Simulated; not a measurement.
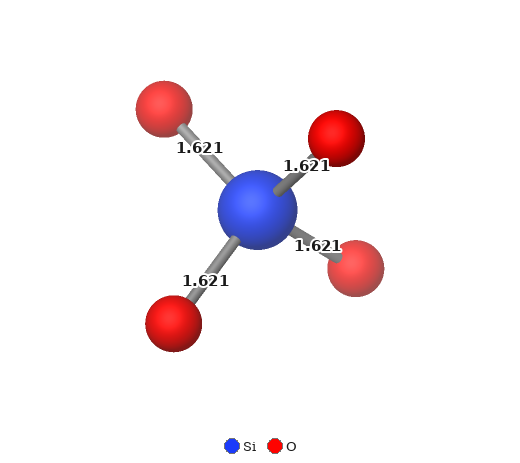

The surroundings of site Si1 (at 0.000, 0.000, 0.000) in SiO$_{2}$ (I-42d), with bond lengths in Å.

The cell is taken from a calculation's input that goes back to an entry of the Crystallography Open Database (an earlier step may have relaxed or displaced it).

```yaml
crystal:
  lattice:
    - [4.74810, 0.00000, 0.00000]
    - [0.00000, 4.74810, 0.00000]
    - [0.00000, 0.00000, 7.48800]
  atoms:
    - { symbol: Si, position: [0.00000, 0.00000, 0.00000] }
    - { symbol: Si, position: [0.50000, 0.00000, 0.75000] }
    - { symbol: O, position: [0.75000, 0.12338, 0.87500] }
    - { symbol: O, position: [0.62338, 0.75000, 0.62500] }
    - { symbol: O, position: [0.25000, 0.87662, 0.87500] }
    - { symbol: O, position: [0.37662, 0.25000, 0.62500] }
    - { symbol: Si, position: [0.50000, 0.50000, 0.50000] }
    - { symbol: Si, position: [0.00000, 0.50000, 0.25000] }
    - { symbol: O, position: [0.25000, 0.62338, 0.37500] }
    - { symbol: O, position: [0.12338, 0.25000, 0.12500] }
    - { symbol: O, position: [0.75000, 0.37662, 0.37500] }
    - { symbol: O, position: [0.87662, 0.75000, 0.12500] }
```

Bond valence s = exp((R0 − d)/b), R0 fitted to published crystal structures with b = 0.37 Å; R0 in Å: Si4+–O 1.620.

### Calculate the bond-valence sum of Si1 from the bonds drawn.

4 × 0.997 = 3.99 v.u., against a formal valence of 4: a close match.

### And over the whole structure?

```
site              x, y, z  formal valence  bond-valence sum  difference
 Si1  0.000, 0.000, 0.000              +4              4.03        0.03
  O1  0.750, 0.123, 0.875              −2              2.01        0.01
```

These sums include all anions within 5 Å. The global instability index (root mean square of the differences over all atoms) is 0.02 v.u.: little strain. The cell was not relaxed for this table, and a volume that is off by a few per cent shifts all sums together.

Time and hardware: the PBEsol single point behind this (18 atoms in its input) needed 1.4 s of wall time on 4 threads of Intel Xeon Platinum 8488C (Sapphire Rapids). Launch command: `dft run input.yaml --threads 4 --pin off --max-ram 5120MiB --backend cpu --events-out ev --progress --plain --runs-dir out`. The host was shared, and the program was a development build.
